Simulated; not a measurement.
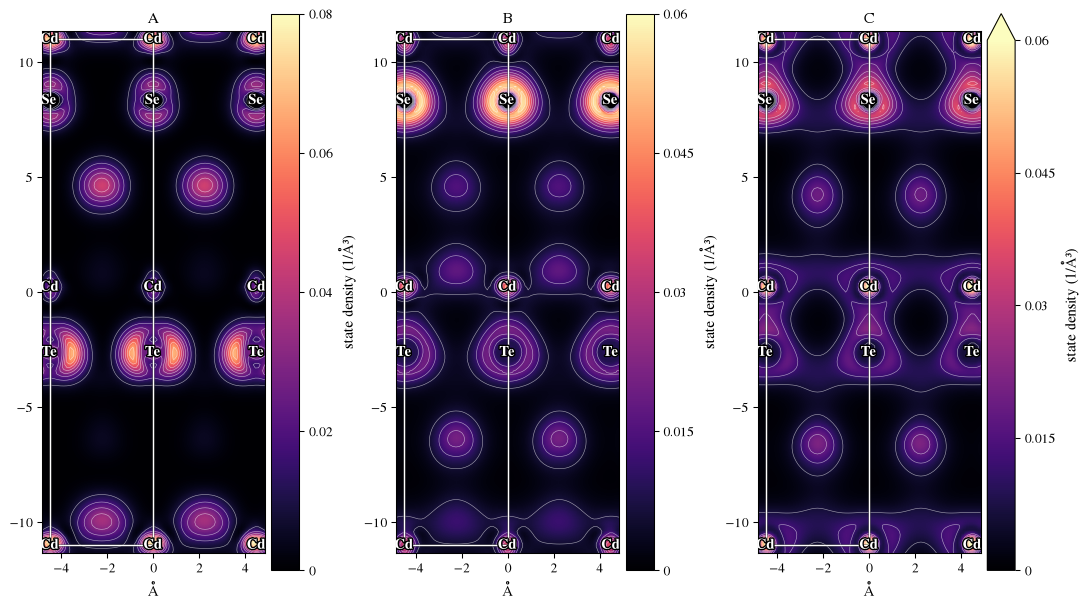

Cd$_{2}$TeSe: densities of the states in three energy windows, on the (010) plane of the conventional cell.

Space group R3m. Spin-orbit coupling, left out here, splits and shifts the levels of such heavy elements, by tenths of an eV up to several eV. The cell comes from a database of computed structures, not from a measurement.

Computed with an electronic-structure code, DFT r2SCAN, scalar-relativistic, plane waves, PAW.

In a PAW calculation such maps are meaningful between the atoms, not at the nuclei.

```cif
data_structure
_symmetry_space_group_name_H-M 'P 1'
_symmetry_Int_Tables_number 1
_cell_length_a 4.4945
_cell_length_b 4.4945
_cell_length_c 21.9956
_cell_angle_alpha 90.000
_cell_angle_beta 90.000
_cell_angle_gamma 120.000
_cell_volume 384.79
loop_
_atom_site_label
_atom_site_type_symbol
_atom_site_fract_x
_atom_site_fract_y
_atom_site_fract_z
_atom_site_occupancy
Cd1 Cd 0.00000 0.00000 0.99496 1
Cd2 Cd 0.33333 0.66667 0.66163 1
Cd3 Cd 0.66667 0.33333 0.32830 1
Cd4 Cd 0.66667 0.33333 0.83831 1
Cd5 Cd 0.00000 0.00000 0.50498 1
Cd6 Cd 0.33333 0.66667 0.17165 1
Te1 Te 0.66667 0.33333 0.70930 1
Te2 Te 0.00000 0.00000 0.37597 1
Te3 Te 0.33333 0.66667 0.04264 1
Se1 Se 0.00000 0.00000 0.87408 1
Se2 Se 0.33333 0.66667 0.54075 1
Se3 Se 0.66667 0.33333 0.20742 1
```

The windows, about the valence-band maximum, are −4.5 to −3.0 eV, −3.0 to −1.5 eV and −0.6 to 0.0 eV. Which panel shows which?

Panel A: −0.6 to 0.0 eV, the top of the valence band, mainly Te 5p (80 %) and Se 4p (15 %).
Panel B: −3.0 to −1.5 eV, the middle third of the upper valence band, mainly Se 4p (55 %) and Te 5p (35 %).
Panel C: −4.5 to −3.0 eV, the lower third of the upper valence band, mainly Se 4p (35 %), Cd 5s (30 %) and Te 5p (30 %).
The characters are Löwdin shares on a minimal set of atomic orbitals.

Run time: 40 s on 1 thread of Intel(R) Xeon(R) 6975P-C (Granite Rapids), on a shared host, peak memory 1.5 GiB.
